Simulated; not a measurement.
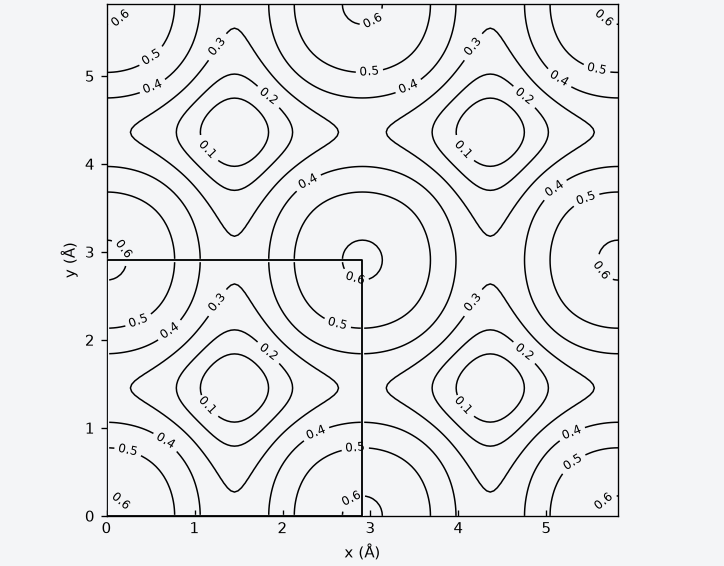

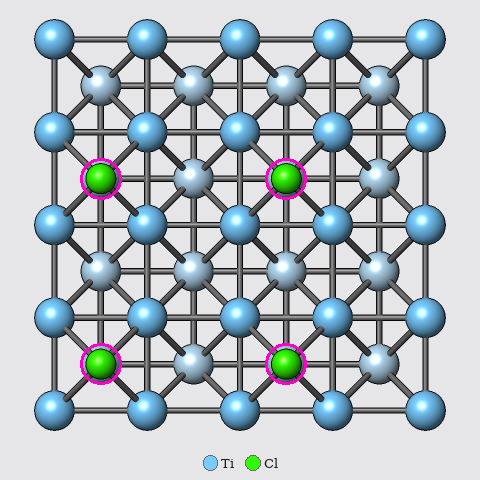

Energy landscape of Cl on a Ti(100) slab cut from the Fm-3m phase, its upper half relaxed before the scan (12 atoms of substrate and one adsorbate in a 2 × 2 cell). 
- Cl is moved over the surface cell; relaxed at each place: the height of the adsorbate's atoms; substrate rigid; the origin of the map has the adsorbate above Ti9.
- Places are given modulo a cell vector. The map is drawn in real space over the plane of the surface.
- The grid has 6 × 6 points; 10 points were computed and 26 follow by symmetry.
- Places are given in fractions of the 1 × 1 surface cell.
- Energies are in eV, from the lowest grid point.
- Level of theory: DFT PBE, scalar-relativistic, plane waves, PAW. Settings: cutoff 420 eV, k-mesh 5×5×1, gaussian smearing 0.1 eV, no spin polarisation.

Drawn: contour lines labelled in eV, the outline of one cell of the 2 × 2 shown. Between grid points the surface is interpolated. The second picture is the structure at the lowest point; rings mark the moved atoms.

Question: Summarise what can be read from the map.

Answer: The lowest grid point is at a fourfold hollow over a second-layer Ti atom, (3/6, 3/6) of the cell vectors. It is the only kind of minimum in the scanned range. The highest grid point, the top site over a surface Ti atom, (0/6, 0/6) of the cell vectors, lies 0.609 eV above the lowest. On the interpolated surface the easiest way out of the lowest well to its copy in the next cell or period passes a barrier of about 0.31 eV. At the lowest point the adsorbate has 4 Ti at 2.67 Å as nearest neighbours, at the highest 1 Ti at 2.31 Å. Its relaxed height above the top atom is 1.70 Å at the lowest and 2.31 Å at the highest point.

The input of one point:

```yaml
crystal:
  lattice:
    - [5.8150893831, 0.0, 0.0]
    - [0.0, 5.8150893831, 0.0]
    - [0.0, 0.0, 19.305982705]
  atoms:
    - { symbol: Ti, position: [0.25, 0.25, 0.2071896604] }
    - { symbol: Ti, position: [0.25, 0.75, 0.2071896604] }
    - { symbol: Ti, position: [0.75, 0.25, 0.2071896604] }
    - { symbol: Ti, position: [0.75, 0.75, 0.2071896604] }
    - { symbol: Ti, position: [0.0, 0.0, 0.3057583598] }
    - { symbol: Ti, position: [0.0, 0.5, 0.3057583598] }
    - { symbol: Ti, position: [0.5, 0.0, 0.3057583598] }
    - { symbol: Ti, position: [0.5, 0.5, 0.3057583598] }
    - { symbol: Ti, position: [0.25, 0.25, 0.4043297264] }
    - { symbol: Ti, position: [0.25, 0.75, 0.4043297264] }
    - { symbol: Ti, position: [0.75, 0.25, 0.4043297264] }
    - { symbol: Ti, position: [0.75, 0.75, 0.4043297264] }
    - { symbol: Cl, position: [0.5, 0.5, 0.4832485929] }
basis:
  ecutwfc: 420
kpoints:
  mp_grid: { grid: [5, 5, 1] }
hamiltonian:
  xc: pbe
  pseudopotentials: { kind: paw, paw: { folder: soft_1 } }
scf:
  occupations: { method: gaussian, width: 0.1 }
output:
  forces: true
  eigenvalues: true
relax:
  adjacent_minimum: "off"
  f_tol: 0.025
  max_steps: 16
  constraints:
    - { sites: [0, 1, 2, 3, 4, 5, 6, 7, 8, 9, 10, 11] }
    - { sites: [12], fix: xy }
efield:
  axis: 3
  dipole_correction: true
  ramp_width: 0.04
```

Each point was launched as `dft run input.yaml --threads 4 --pin off --max-ram 12288MiB --backend cpu --events-out ev --progress --plain --runs-dir out`. The whole map (10 points run) took 14 min on 4 threads of AMD EPYC 7R43 64-Core Processor (Zen 3), on a shared host.
